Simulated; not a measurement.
A series of calculations on TaS2

## 1. Relaxation

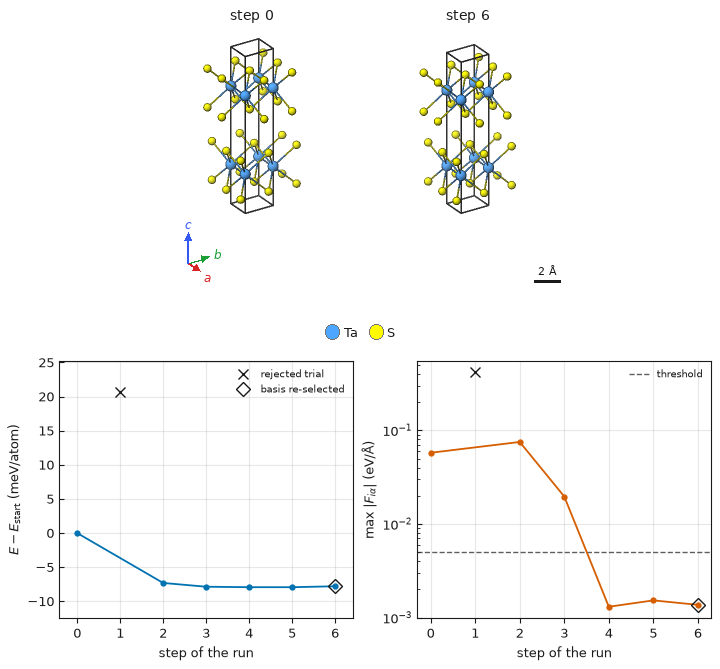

First and last geometry of a relaxation of a crystal of TaS2 (set up in P6_3/mmc), with the history of the run. Style: ball-and-stick. Shown: the cell of the calculation, slightly off an axis.

Computed with an electronic-structure code, DFT PBEsol, scalar-relativistic, plane waves, PAW. Set-up: plane-wave cutoff 420 eV; k-point mesh 12 × 12 × 4; occupations gaussian; smearing width 0.1 eV; no spin polarisation; cell and atoms relaxed; force threshold 0.005 eV/Å; at most 80 steps.

> What do the curves and the structures tell?

It converged. The largest moves relative to the cell, 0.067 Å, are those of S atoms. Ta stays in place. Cell: a = b 3.339 → 3.293 Å (−1.3 %), c 12.551 → 12.090 Å (−3.7 %). Volume −6.3 %. Among the contacts that change: Ta–Ta 3.339 → 3.293 Å, S–Ta 2.473 → 2.459 Å. The space group stays P6_3/mmc (No. 194). The energy falls by 7.8 meV per atom in 4 accepted moves (6 points after the start). The largest force component goes from 0.058 to 0.0014 eV/Å. Pressure: −2.75 GPa at the start and −0.02 GPa at the end. The line search rejected the trial step at point 1 of the run, counted from 0. At 1 point the geometry stayed and the basis and grid were re-selected for the new cell (energy shift of 0.1 meV per atom at most each time). Cost: 83 s on 1 thread of Arm Neoverse V2, with other jobs on the host, peak memory 0.47 GiB.

## 2. Relaxation

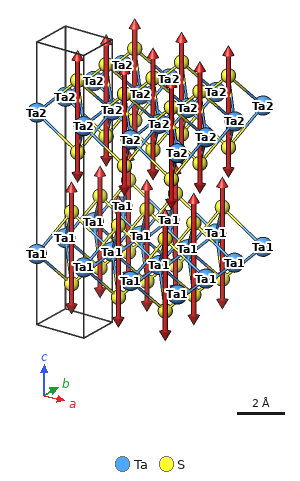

This is a relaxation of a crystal of TaS2 (set up in P6_3/mmc). The starting structure is drawn; red arrows show the displacements (the part carried along by the change of the cell is left out), magnified 200 times.

The picture is a ball-and-stick view of the cell of the calculation, repeated 3 × 3 × 1 with one cell outlined, seen slightly off an axis.

Case: uniaxial strain along c of +3.0 %; a, b and atoms relaxed.

Computed with DFT PBEsol, scalar-relativistic, plane waves, PAW. Set-up: plane-wave cutoff 420 eV; k-point mesh 12 × 12 × 4; occupations gaussian; smearing width 0.1 eV; no spin polarisation; cell relaxed at fixed c, angles; force threshold 0.008 eV/Å; at most 40 steps.

**Describe the change and its energy.**

The largest moves relative to the cell, 0.023 Å, are those of S atoms. Ta stays in place. Cell: a = b 3.269 → 3.293 Å (+0.7 %), c unchanged at 12.453 Å. Volume +1.5 %. Some distances before and after: Ta–Ta 3.269 → 3.293 Å. The space group stays P6_3/mmc (No. 194). The energy falls by 18.5 meV per cell of the calculation in 3 accepted moves (5 points after the start). The largest force component goes from 0.26 to under 0.0001 eV/Å. The pressure goes from −0.14 to −0.19 GPa. The line search rejected the trial step at point 1 of the run, counted from 0. At 1 point the geometry stayed and the basis and grid were re-selected for the new cell (energy shift of 0.3 meV per cell of the calculation at most each time).

## 3. A change

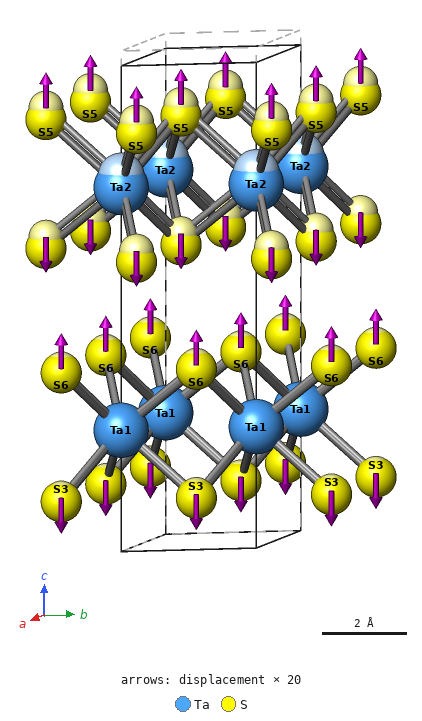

Solid TaS₂ (set up in P6_3/mmc), drawn pale, and a changed version of it, drawn solid. The purple arrows show how the atoms are displaced (without the part that the change of the cell carries along), magnified 20 times. Style: ball-and-stick. Shown: the cell of the calculation, slightly off an axis.

Method: DFT PBEsol, scalar-relativistic, plane waves, PAW. Set-up: plane-wave cutoff 420 eV; k-point mesh 12 × 12 × 4; occupations gaussian; smearing width 0.1 eV; no spin polarisation.

Describe the change and its computed effect.

Uniaxial strain along c, −3.0 %, is applied. The a and b axes and the atoms are relaxed. Energy change: +1.7 meV per atom. Pressure: 0.0 GPa before, 0.3 GPa after. The principal stresses (compression positive) are 1.0 GPa along c and none across it. The volume changes by −2.9 %, with a = b 3.293 → 3.295 Å (+0.1 %), c 12.090 → 11.728 Å (−3.0 %). The largest moves relative to the cell, 0.043 Å, are those of S atoms. Ta stays in place. The space group stays P6_3/mmc (No. 194).

## 4. Series

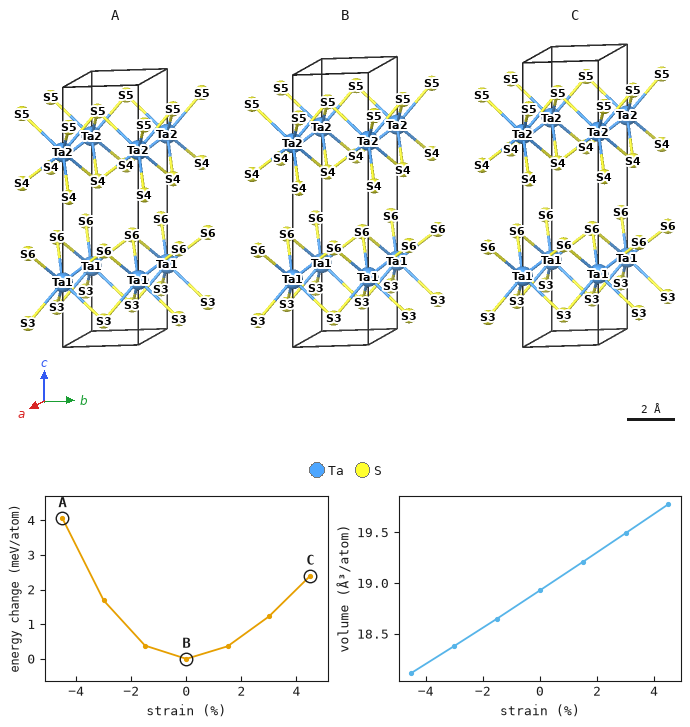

Members of a series of calculations on solid TaS$_{2}$ (set up in P6_3/mmc), marked on the first curve. Style: ball-and-stick. Shown: the cell of the calculation, slightly off an axis.

Theory: DFT PBEsol, scalar-relativistic, plane waves, PAW. Settings: plane-wave cutoff 420 eV; k-point mesh 12 × 12 × 4; occupations gaussian; smearing width 0.1 eV; no spin polarisation.

> Describe the series.

Uniaxial strain along c; a, b and atoms relaxed. A (strain −4.5 %): energy change 4.1 meV/atom, volume 18.12 Å³ per atom. B (strain 0.0 %): energy change 0.0 meV/atom, volume 18.93 Å³ per atom. C (strain 4.5 %): energy change 2.4 meV/atom, volume 19.78 Å³ per atom. The rest compares A with C. The volume changes by +9.2 %, with a = b 3.297 → 3.293 Å (−0.1 %), c 11.546 → 12.634 Å (+9.4 %). 
